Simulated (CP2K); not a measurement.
**Energy of PbTe along an even scaling of the cell**

System: PbTe (Pm-3m, 2 atoms in the cell).
Method: Kohn-Sham DFT of a periodic cell, PBEsol, GTH-PBE with UZH-TZVP basis, no spin polarisation (CP2K 2026.2).

The 6 runs differ only in the geometry, by an even scaling of the cell at fixed fractional positions. The structure derives from a Materials Project entry.

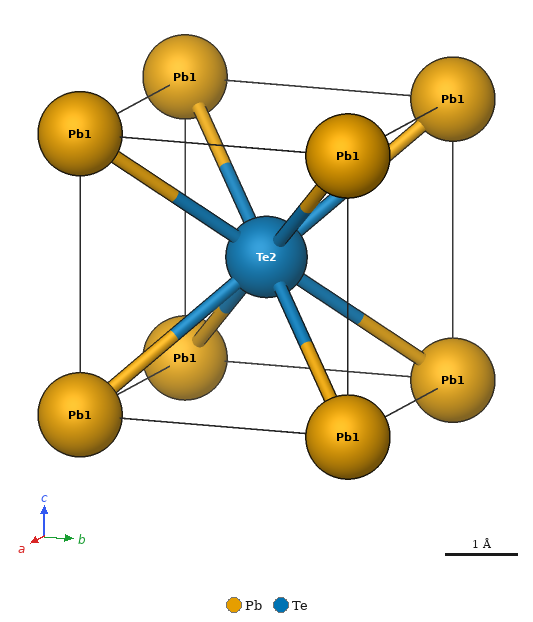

Figure 1. The structure of run 4 (ball-and-stick view of the cell of the calculation, seen slightly off an axis; atoms are numbered from 1 in the order of the input).

### Input of run 4
```
&GLOBAL
  PROJECT tepb_eos
  RUN_TYPE ENERGY_FORCE
  PRINT_LEVEL LOW
&END GLOBAL
&FORCE_EVAL
  METHOD QS
  STRESS_TENSOR ANALYTICAL
  &DFT
    BASIS_SET_FILE_NAME BASIS_MOLOPT_UZH
    POTENTIAL_FILE_NAME POTENTIAL_UZH
    WFN_RESTART_FILE_NAME previous-RESTART.kp
    &MGRID
      CUTOFF 450
      REL_CUTOFF 60
      NGRIDS 4
    &END MGRID
    &QS
      METHOD GPW
      EPS_DEFAULT 1.0E-10
    &END QS
    &KPOINTS
      SCHEME MONKHORST-PACK 7 7 7
      GAMMA_CENTERED T
      SYMMETRY T
      SYMMETRY_BACKEND SPGLIB
    &END KPOINTS
    &SCF
      SCF_GUESS RESTART
      EPS_SCF 1.0E-6
      MAX_SCF 100
      ADDED_MOS 10
      CHOLESKY OFF
      EPS_EIGVAL 1.0E-7
      &DIAGONALIZATION ON
        ALGORITHM STANDARD
      &END DIAGONALIZATION
      &MIXING ON
        METHOD BROYDEN_MIXING
        ALPHA 0.4
        BETA 1.5
        NBUFFER 8
      &END MIXING
      &SMEAR ON
        METHOD FERMI_DIRAC
        ELECTRONIC_TEMPERATURE 116.05
      &END SMEAR
    &END SCF
    &XC
      &XC_FUNCTIONAL
        &GGA_X_PBE_SOL
        &END GGA_X_PBE_SOL
        &GGA_C_PBE_SOL
        &END GGA_C_PBE_SOL
      &END XC_FUNCTIONAL
    &END XC
    &PRINT
      &KPOINTS ON
      &END KPOINTS
      &MULLIKEN ON
      &END MULLIKEN
      &MO ON
        ENERGIES T
        OCCUPATION_NUMBERS T
        &EACH
          QS_SCF 0
        &END EACH
        ADD_LAST NUMERIC
      &END MO
    &END PRINT
  &END DFT
  &SUBSYS
    &CELL
      A 4.0287929844 0.0000000000 0.0000000000
      B 0.0000000000 4.0287929844 0.0000000000
      C 0.0000000000 0.0000000000 4.0287929844
      PERIODIC XYZ
    &END CELL
    &COORD
      Pb  0.0000000000 0.0000000000 0.0000000000
      Te  2.0143964922 2.0143964922 2.0143964922
    &END COORD
    &KIND Pb
      BASIS_SET TZVP-MOLOPT-PBE-GTH-q4
      POTENTIAL GTH-PBE-q4
    &END KIND
    &KIND Te
      BASIS_SET TZVP-MOLOPT-PBE-GTH-q6
      POTENTIAL GTH-PBE-q6
    &END KIND
    &PRINT
      &ATOMIC_COORDINATES ON
      &END ATOMIC_COORDINATES
      &CELL ON
      &END CELL
    &END PRINT
  &END SUBSYS
  &PRINT
    &FORCES ON
    &END FORCES
    &STRESS_TENSOR ON
    &END STRESS_TENSOR
  &END PRINT
&END FORCE_EVAL
```

Command:
```bash
OMP_NUM_THREADS=2 cp2k.psmp -i tepb_eos.inp -o tepb_eos.out
```

Lattice vectors (Å) and fractional positions of run 4:
```
   4.028793    0.000000    0.000000
   0.000000    4.028793    0.000000
   0.000000    0.000000    4.028793
Pb  0.000000  0.000000  0.000000
Te  0.500000  0.500000  0.500000
```

Run 2 differs from it as follows:
```diff
-      A 4.0287929844 0.0000000000 0.0000000000
-      B 0.0000000000 4.0287929844 0.0000000000
-      C 0.0000000000 0.0000000000 4.0287929844
+      A 3.9481954097 0.0000000000 0.0000000000
+      B 0.0000000000 3.9481954097 0.0000000000
+      C 0.0000000000 0.0000000000 3.9481954097
-      Te  2.0143964922 2.0143964922 2.0143964922
+      Te  1.9740977048 1.9740977048 1.9740977048
```

### Results, with one run withheld

| run | volume per atom (Å³) | free energy per atom, from the lowest run given (meV) | pressure (GPa) |
| --- | --- | --- | --- |
| 1 | 30.132 | 8.85 | 2.22 |
| 2 | 30.773 | ? | ? |
| 3 | 31.414 | 0.00 | 0.12 |
| 4 | 32.696 | 5.19 | −1.40 |
| 5 | 33.337 | 12.21 | −2.10 |
| 6 | 33.978 | 21.87 | −2.73 |

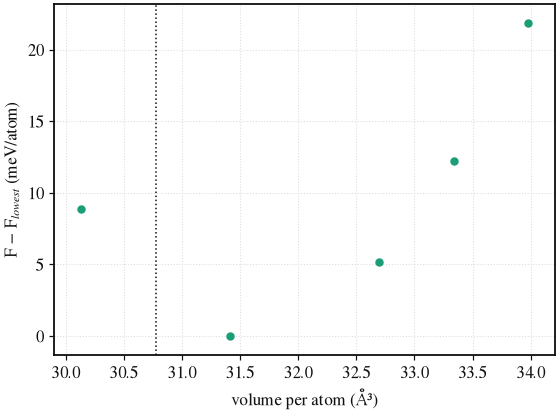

Figure 2. Free energy per atom of the runs given; the dotted line marks run 2.

What should run 2 give?

A cubic polynomial in V^(−2/3) (the Birch–Murnaghan form), fitted to the 5 runs given, misses them by at most 0.01 meV per atom. With x = V^(−2/3) − 0.09868 Å⁻², it reads F = 2.0087 − 2779.8 x + 9.3263e+05 x² − 6.0739e+05 x³ (meV per atom). At run 2 it gives 2.50 meV per atom, and the run itself gives 2.30. The slope of the fit gives a pressure −dF/dV of 1.09 GPa there, and the run prints 1.07 GPa. The fit has its minimum at 31.541 Å³ per atom, where V d²F/dV² gives 42.1 GPa: the bulk modulus at this level, since symmetry fixes the shape and the positions.

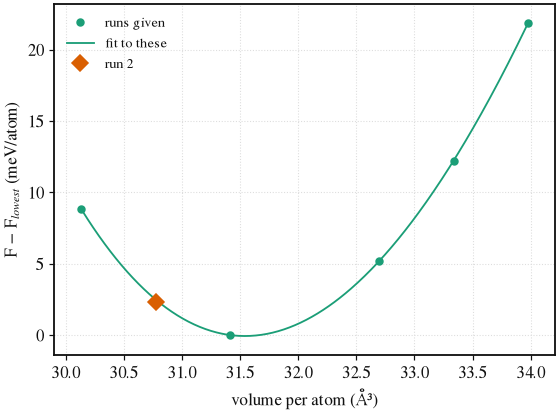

Figure 3. The fit and the withheld run.

### Some lines of the output (run 2)
```
[...]
  Step     Update method      Time    Convergence         Total energy    Change
  Fermi energy:                                                 0.17720145917683
  Total energy:                                               -11.69273791528574
  Total energy (extrapolated to T->0):                        -11.69272136824465
 MO| E(Fermi):            0.177201 a.u.          4.821897 eV
 MO| Band gap:            0.078317 a.u.          2.131115 eV
 MO| Band gap:            0.072993 a.u.          1.986242 eV
 MO| Band gap:            0.091719 a.u.          2.495814 eV
 MO| Band gap:            0.084281 a.u.          2.293410 eV
 MO| Band gap:            0.089168 a.u.          2.426377 eV
 MO| Band gap:            0.097927 a.u.          2.664724 eV
 MO| Band gap:            0.128537 a.u.          3.497677 eV
 MO| Band gap:            0.125048 a.u.          3.402731 eV
 MO| Band gap:            0.073302 a.u.          1.994654 eV
```

Notes: Spin–orbit coupling is left out, which matters for Pb.

Cost: 6 timed runs behind this (PBEsol single point; inputs of 2 atoms) needed 4.9 to 9.3 s of wall time each (median 6.6 s), on 2 threads of Arm Neoverse V2. The hosts were shared with other jobs.
